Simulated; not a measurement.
**What a change does: single-point calculation on AlN**

System: AlN (4 atoms in the cell).
Method of run A: DFT, PBE, plane waves, PAW, no spin polarisation.

The structure derives from an entry of the Crystallography Open Database. Text and figures count atoms from 1; the logs count them from 0 in places.

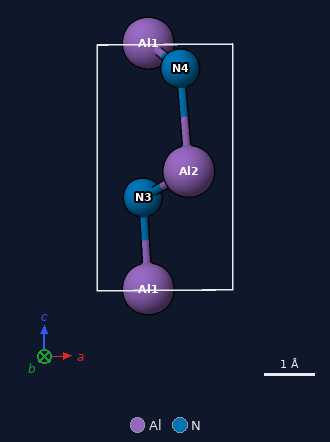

The input geometry (ball-and-stick view of the cell of the calculation, along the b axis; atoms are numbered from 1 in the order of the input). An atom can appear more than once, as a periodic image.

## The input, run A
```yaml
crystal:
  lattice:
    - [3.10778219, 0.0378910296, 0.0109815691]
    - [-1.5210765007, 2.6732352869, -0.0024300343]
    - [0.0175719103, 0.0056552504, 4.922919729]
  atoms:
    - { symbol: Al, position: [0.3766353217, 0.6936634721, 0.0060680606] }
    - { symbol: Al, position: [0.6751581708, 0.3546157687, 0.4832379847] }
    - { symbol: "N", position: [0.3362422963, 0.6315820527, 0.37832233] }
    - { symbol: "N", position: [0.6119642112, 0.3201387064, 0.9023716247] }
basis:
  ecutwfc: 420
kpoints:
  mp_grid: { grid: [12, 12, 6], shift: [0.5, 0.5, 0.5] }
hamiltonian:
  xc: pbe
scf:
  occupations: { method: gaussian, width: 0.05 }
output:
  forces: true
  eigenvalues: true
  stress: true
```

Command:
```bash
dft run input.yaml --threads 2 --pin off --max-ram 5120MiB --backend cpu --events-out ev --progress --plain --runs-dir out
```

Hardware: 2 threads of Arm Neoverse V2, 24 GiB of memory available, shared host.

## Output, shortened to warnings, some set-up lines, iterations and results (run A)
```
Basis set: ecut = 420 eV, 801 PW (Γ), exchange–correlation on 48×48×72 points (8 copies of the dense FFT grid, shifted against one another)
Symmetry: 1 space group operations
k-points: 432 of 864 (time reversal used)
Initial density: superposition of atomic densities (neutral atoms: chi_scale 0, normalization atom), corrected by the library's trained network
[...]
SCF iter   1: F=—  HF=-1847.466282 eV  |F-HF|=—  |Δ(HF+E_count)|=         —  Δρ=1.48e-3  dr2=6.50e-4  ethr=1.77e-3  ⟨swp⟩=5.6  Hψ=34236  notcnv=0
SCF iter   2: F=—  HF=-1847.466676 eV  |F-HF|=—  |Δ(HF+E_count)|=   3.95e-4  Δρ=6.31e-4  dr2=8.53e-5  ethr=4.06e-6  ⟨swp⟩=2.3  Hψ=10977  notcnv=0
SCF iter   3: F=—  HF=-1847.466791 eV  |F-HF|=—  |Δ(HF+E_count)|=   1.15e-4  Δρ=1.38e-4  dr2=4.98e-6  ethr=5.33e-7  ⟨swp⟩=2.4  Hψ=8242  notcnv=0
SCF iter   4: F=—  HF=-1847.466797 eV  |F-HF|=—  |Δ(HF+E_count)|=   6.29e-6  Δρ=3.58e-5  dr2=6.48e-7  ethr=3.11e-8  ⟨swp⟩=2.0  Hψ=7764  notcnv=0
SCF iter   5: F=-1847.466798 eV  HF=-1847.466798 eV  |F-HF|=1.40e-8  |Δ(HF+E_count)|=   2.17e-7  Δρ=1.02e-5  dr2=3.16e-8  ethr=4.05e-9  ⟨swp⟩=2.0  Hψ=7623  notcnv=0
SCF iter   6: F=-1847.466798 eV  HF=-1847.466798 eV  |F-HF|=1.29e-9  |Δ(HF+E_count)|=   2.40e-8  Δρ=2.21e-6  dr2=8.71e-10  ethr=1.97e-10  ⟨swp⟩=2.0  Hψ=16768  notcnv=0
SCF 1 converged in 6 iterations: F = -1847.466798 eV  dr2 = 8.71e-10
SCF converged after 6 iterations
Free energy (F): -1847.466798 eV
Harris-Foulkes:  -1847.466798 eV  (|F-HF|=1.29e-9)
Internal energy: -1847.466798 eV  (E = F + TS)
E sigma→0 (E₀):  -1847.466798 eV
Fermi energy:    9.613843 eV
--- Per-component energies (eV) ---
  E_band       = 31.819168
  E_kinetic    = 322.358633
  E_local      = -456.485026  (includes V_loc(G=0)·N_el)
  E_nonlocal   = 112.352325
  E_hartree    = 158.921047
  E_xc         = -204.487623
  E_vxc        = -216.926909  (∫ρ·V_xc dr)
  E_paw        = -1191.091422  (= ΣΔE_a)
  E_vpaw       = -47.322082  (= ΣTr[D̂ρ^β])
  E_aug_tail   = 0.000194  (compensation charges beyond the density's cutoff)
  E_ewald      = -589.034925
  E_smearing   = -0.000000  (= −TS)
  E_closure    = -0.000000  (closes the sum)
  Σ components = -1847.466798   (vs F -1847.466798, Δ=0.00e0)
--- Forces (eV/Å), atoms counted from 1 ---
  atom   1  Al    -3.16548491    -0.48795217    -0.06361276
  atom   2  Al     1.97605514    -2.20564005     2.13410166
  atom   3  N     -2.37083889     2.33979034     0.54491874
  atom   4  N      3.56027106     0.35380951    -2.61540984
  max |Σ_I F_I| component: 7.63e-6 eV/Å
--- Stress (GPa, compression-positive) ---
       23.454376     -20.520263      -0.898780
      -20.520198      15.932140      -2.189866
       -0.898741      -2.189979       9.386409
  P = ⅓ Tr σ = 16.2576 GPa (162.576 kbar)
```

Run B used a changed input.

## The two runs side by side

| quantity | run A | run B |
| --- | --- | --- |
| outcome | converged | converged |
| free energy per atom (eV) | −461.8667 | −461.8667 |
| gap on the mesh (eV) | 4.07 | 3.78 |
| pressure (GPa) | 16.26 | 16.26 |
| largest force (eV/Å) | 4.432 | 4.432 |
| SCF iterations | 6 | 6 |
| irreducible k-points | 432 | 436 |
| plane waves at Γ | 801 | 801 |
| wall time (shared host) | 8 s | 9.1 s |

What was changed in the input?

The change (lines with − go, lines with + come):
```diff
-  mp_grid: { grid: [12, 12, 6], shift: [0.5, 0.5, 0.5] }
+  mp_grid: { grid: [12, 12, 6] }
```

The energy doesn't change within 0.01 meV per atom. The gap on the mesh goes from 4.07 to 3.78 eV. The number of SCF iterations is the same. The irreducible k-points go from 432 to 436.

## Output, shortened to warnings, some set-up lines, iterations and results (run B)
```
Basis set: ecut = 420 eV, 801 PW (Γ), exchange–correlation on 48×48×72 points (8 copies of the dense FFT grid, shifted against one another)
Symmetry: 1 space group operations
k-points: 436 of 864 (time reversal used)
Initial density: superposition of atomic densities (neutral atoms: chi_scale 0, normalization atom), corrected by the library's trained network
[...]
SCF iter   1: F=—  HF=-1847.466289 eV  |F-HF|=—  |Δ(HF+E_count)|=         —  Δρ=1.48e-3  dr2=6.49e-4  ethr=1.77e-3  ⟨swp⟩=5.6  Hψ=34601  notcnv=0
SCF iter   2: F=—  HF=-1847.466690 eV  |F-HF|=—  |Δ(HF+E_count)|=   4.00e-4  Δρ=6.31e-4  dr2=8.54e-5  ethr=4.06e-6  ⟨swp⟩=2.3  Hψ=11114  notcnv=0
SCF iter   3: F=—  HF=-1847.466805 eV  |F-HF|=—  |Δ(HF+E_count)|=   1.15e-4  Δρ=1.37e-4  dr2=4.90e-6  ethr=5.34e-7  ⟨swp⟩=2.4  Hψ=8303  notcnv=0
SCF iter   4: F=—  HF=-1847.466811 eV  |F-HF|=—  |Δ(HF+E_count)|=   6.28e-6  Δρ=3.56e-5  dr2=6.45e-7  ethr=3.06e-8  ⟨swp⟩=2.0  Hψ=7839  notcnv=0
SCF iter   5: F=-1847.466811 eV  HF=-1847.466811 eV  |F-HF|=1.37e-8  |Δ(HF+E_count)|=   2.11e-7  Δρ=1.02e-5  dr2=3.18e-8  ethr=4.03e-9  ⟨swp⟩=2.0  Hψ=7694  notcnv=0
SCF iter   6: F=-1847.466811 eV  HF=-1847.466811 eV  |F-HF|=1.28e-9  |Δ(HF+E_count)|=   2.38e-8  Δρ=2.21e-6  dr2=8.78e-10  ethr=1.99e-10  ⟨swp⟩=2.0  Hψ=16850  notcnv=0
SCF 1 converged in 6 iterations: F = -1847.466811 eV  dr2 = 8.78e-10
SCF converged after 6 iterations
Free energy (F): -1847.466811 eV
Harris-Foulkes:  -1847.466811 eV  (|F-HF|=1.28e-9)
Internal energy: -1847.466811 eV  (E = F + TS)
E sigma→0 (E₀):  -1847.466811 eV
Fermi energy:    9.540238 eV
--- Per-component energies (eV) ---
  E_band       = 31.819226
  E_kinetic    = 322.358416
  E_local      = -456.485123  (includes V_loc(G=0)·N_el)
  E_nonlocal   = 112.352575
  E_hartree    = 158.921112
  E_xc         = -204.487543
  E_vxc        = -216.926803  (∫ρ·V_xc dr)
  E_paw        = -1191.091517  (= ΣΔE_a)
  E_vpaw       = -47.322178  (= ΣTr[D̂ρ^β])
  E_aug_tail   = 0.000194  (compensation charges beyond the density's cutoff)
  E_ewald      = -589.034925
  E_smearing   = -0.000000  (= −TS)
  E_closure    = -0.000000  (closes the sum)
  Σ components = -1847.466811   (vs F -1847.466811, Δ=0.00e0)
--- Forces (eV/Å), atoms counted from 1 ---
  atom   1  Al    -3.16550653    -0.48795746    -0.06359459
  atom   2  Al     1.97604943    -2.20562555     2.13410755
  atom   3  N     -2.37082705     2.33978697     0.54494782
  atom   4  N      3.56028689     0.35380413    -2.61546325
  max |Σ_I F_I| component: 8.10e-6 eV/Å
--- Stress (GPa, compression-positive) ---
       23.454731     -20.520336      -0.898713
      -20.520272      15.932488      -2.189779
       -0.898674      -2.189891       9.386226
  P = ⅓ Tr σ = 16.2578 GPa (162.578 kbar)
```
